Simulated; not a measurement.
## Energy of MgS along a strain of the cell

System: MgS (2 atoms in the cell).
Method: DFT PBE, scalar-relativistic, plane waves, PAW, no spin polarisation.

The 8 runs differ only in the geometry, by a strain of the cell at fixed fractional positions. Against run 4, the strain is εxx = −0.89 η and εyy = η. The structure derives from an entry of the Crystallography Open Database.

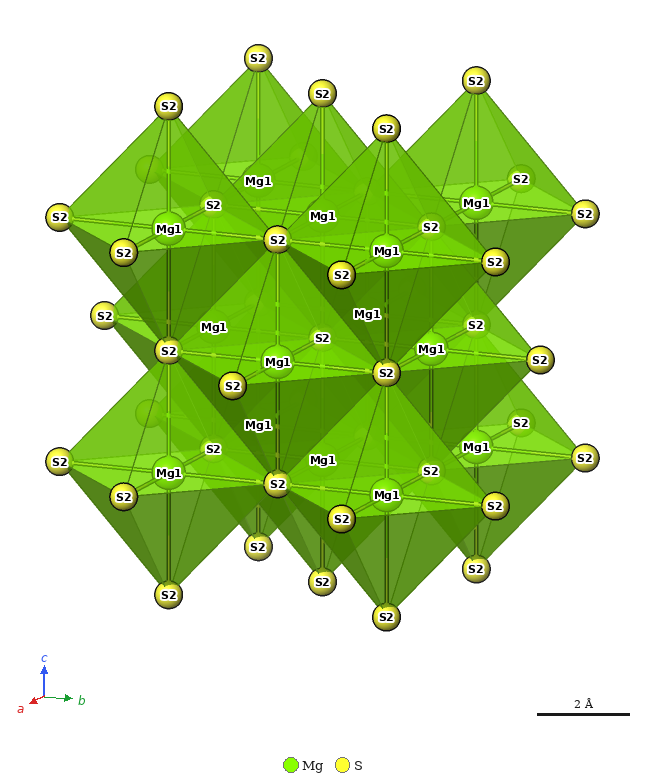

Figure 1. The structure of run 4 (polyhedral view of the cell 4 times as large as that of the calculation, set on its symmetry axes, seen slightly off an axis; polyhedra are completed across the faces of the cell; atoms are numbered from 1 in the order of the input). An atom can appear more than once, as a periodic image.

### Input of run 4
```yaml
crystal:
  lattice:
    - [0.0, 2.45543727, 2.60165]
    - [2.74786273, 0.0, 2.60165]
    - [2.74786273, 2.45543727, 0.0]
  atoms:
    - { symbol: Mg, position: [0.0, 0.0, 0.0] }
    - { symbol: S, position: [0.5, 0.5, 0.5] }
basis:
  ecutwfc: 420
kpoints:
  mp_grid: { grid: [8, 8, 8] }
hamiltonian:
  xc: pbe
scf:
  occupations: { method: gaussian, width: 0.05 }
output:
  forces: true
  stress: true
  eigenvalues: true
```

Command:
```bash
dft run input.yaml --threads 1 --pin off --max-ram 2560MiB --backend cpu --events-out ev --progress --plain --runs-dir out
```

Lattice vectors (Å) and fractional positions of run 4:
```
   0.000000    2.455437    2.601650
   2.747863    0.000000    2.601650
   2.747863    2.455437    0.000000
Mg  0.000000  0.000000  0.000000
S   0.500000  0.500000  0.500000
```

Run 6 differs from it as follows:
```diff
-    - [0.0, 2.45543727, 2.60165]
-    - [2.74786273, 0.0, 2.60165]
-    - [2.74786273, 2.45543727, 0.0]
+    - [0.0, 2.552999145, 2.60165]
+    - [2.650300855, 0.0, 2.60165]
+    - [2.650300855, 2.552999145, 0.0]
```

### Results, with one run withheld

| run | strain parameter η (%) | free energy per atom, from the lowest run given (meV) | pressure (GPa) | gap on the mesh (eV) |
| --- | --- | --- | --- | --- |
| 1 | −7.9466 | 236.87 | 11.82 | 2.58 |
| 2 | −5.9652 | 159.30 | 8.80 | 2.50 |
| 3 | −3.9733 | 99.37 | 6.34 | 2.42 |
| 4 | 0.0000 | 21.92 | 2.97 | 2.43 |
| 5 | 1.9814 | 0.00 | 1.96 | 2.51 |
| 6 | 3.9733 | ? | ? | ? |
| 7 | 13.9013 | 54.55 | 4.42 | 2.40 |
| 8 | 21.8478 | 336.87 | 15.51 | 2.64 |

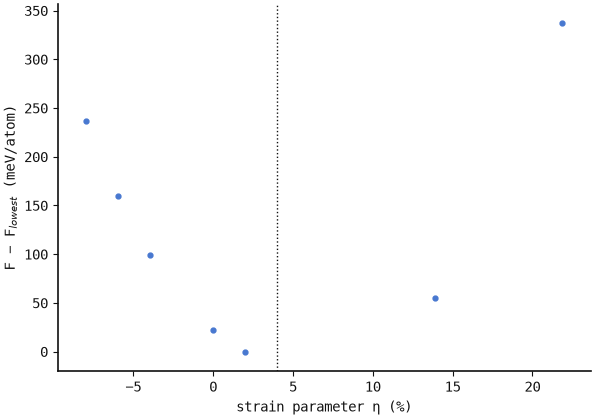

Figure 2. Free energy per atom of the runs given; the dotted line marks run 6.

What should run 6 give?

A cubic polynomial in the coordinate, fitted to the 7 runs given, misses them by at most 6.95 meV per atom. With x = η − 2.8351, it reads F = −15.14 − 8.9384 x + 1.3428 x² + 0.0051874 x³ (meV per atom). At run 6 it gives −23.57 meV per atom, and the run itself gives −12.72. The fit has its minimum at η = 6.1015 %. The fit misses that run by 10.85 meV per atom. The gap on the mesh lies between 2.40 eV (run 7) and 2.64 eV (run 8); run 6 has 2.63 eV. These are gaps of this functional on this mesh, which can miss the band edges; they aren't the measured gap.

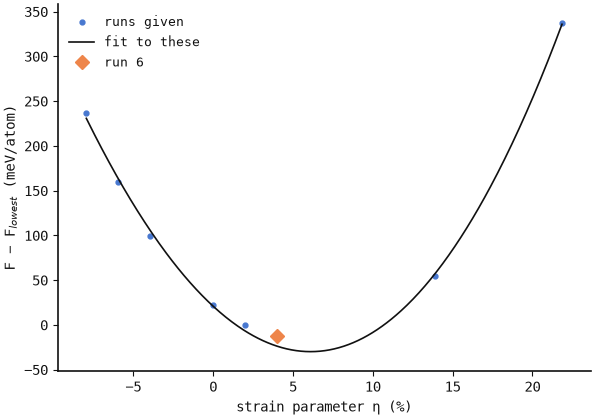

Figure 3. The fit and the withheld run.

### Output, shortened to warnings, some set-up lines, iterations and results (run 6)
```
Basis set: ecut = 420 eV, 685 PW (Γ), exchange–correlation on 50×50×50 points (8 copies of the dense FFT grid, shifted against one another)
Symmetry: 8 space group operations
k-points: 95 of 512
Initial density: superposition of atomic densities (neutral atoms: chi_scale 0, normalization atom), corrected by the library's trained network
[...]
SCF iter   1: F=—  HF=-2828.738630 eV  |F-HF|=—  |Δ(HF+E_count)|=         —  Δρ=4.71e-4  dr2=6.58e-5  ethr=1.77e-3  ⟨swp⟩=6.7  Hψ=6871  notcnv=0
SCF iter   2: F=—  HF=-2828.738543 eV  |F-HF|=—  |Δ(HF+E_count)|=   8.66e-5  Δρ=2.84e-4  dr2=3.30e-5  ethr=4.12e-7  ⟨swp⟩=3.3  Hψ=2882  notcnv=0
SCF iter   3: F=—  HF=-2828.738587 eV  |F-HF|=—  |Δ(HF+E_count)|=   4.37e-5  Δρ=3.14e-4  dr2=5.45e-5  ethr=2.06e-7  ⟨swp⟩=2.0  Hψ=1520  notcnv=0
SCF iter   4: F=—  HF=-2828.738567 eV  |F-HF|=—  |Δ(HF+E_count)|=   1.93e-5  Δρ=8.52e-5  dr2=3.52e-6  ethr=2.06e-7  ⟨swp⟩=2.0  Hψ=1486  notcnv=0
SCF iter   5: F=-2828.738566 eV  HF=-2828.738566 eV  |F-HF|=1.31e-8  |Δ(HF+E_count)|=   9.23e-7  Δρ=6.48e-6  dr2=2.24e-8  ethr=2.20e-8  ⟨swp⟩=2.0  Hψ=1505  notcnv=0
SCF iter   6: F=-2828.738566 eV  HF=-2828.738566 eV  |F-HF|=1.13e-9  |Δ(HF+E_count)|=   3.41e-9  Δρ=1.73e-6  dr2=1.66e-9  ethr=1.40e-10  ⟨swp⟩=2.1  Hψ=3592  notcnv=0
SCF 1 converged in 6 iterations: F = -2828.738566 eV  dr2 = 1.66e-9
SCF converged after 6 iterations
Free energy (F): -2828.738566 eV
Harris-Foulkes:  -2828.738566 eV  (|F-HF|=1.13e-9)
Internal energy: -2828.738566 eV  (E = F + TS)
E sigma→0 (E₀):  -2828.738566 eV
Fermi energy:    7.782708 eV
--- Per-component energies (eV) ---
  E_band       = -331.753331
  E_kinetic    = 185.334285
  E_local      = -1666.434884  (includes V_loc(G=0)·N_el)
  E_nonlocal   = 123.416945
  E_hartree    = 593.303074
  E_xc         = -127.764191
  E_vxc        = -127.061715  (∫ρ·V_xc dr)
  E_paw        = -893.068492  (= ΣΔE_a)
  E_vpaw       = -33.614186  (= ΣTr[D̂ρ^β])
  E_aug_tail   = -0.000001  (compensation charges beyond the density's cutoff)
  E_ewald      = -1043.525303
  E_smearing   = -0.000000  (= −TS)
  E_closure    = -0.000000  (closes the sum)
  Σ components = -2828.738566   (vs F -2828.738566, Δ=0.00e0)
--- Forces (eV/Å), atoms counted from 1 ---
  atom   1  Mg     0.00000000     0.00000000     0.00000000
  atom   2  S      0.00000000     0.00000000    -0.00000000
  max |Σ_I F_I| component: 7.89e-31 eV/Å
--- Stress (GPa, compression-positive) ---
       -0.571794       0.000000       0.000000
        0.000000       3.412622       0.000000
        0.000000       0.000000       1.238313
  P = ⅓ Tr σ = 1.3597 GPa (13.597 kbar)
```

Run times: 8 timed runs behind this (PBE single point; inputs of 2 atoms) needed 1.1 to 3 s of wall time each (median 1.2 s), on one thread of virtual AMD Turin (Zen 5). The hosts were shared, so the times are rough. The program was a development build.
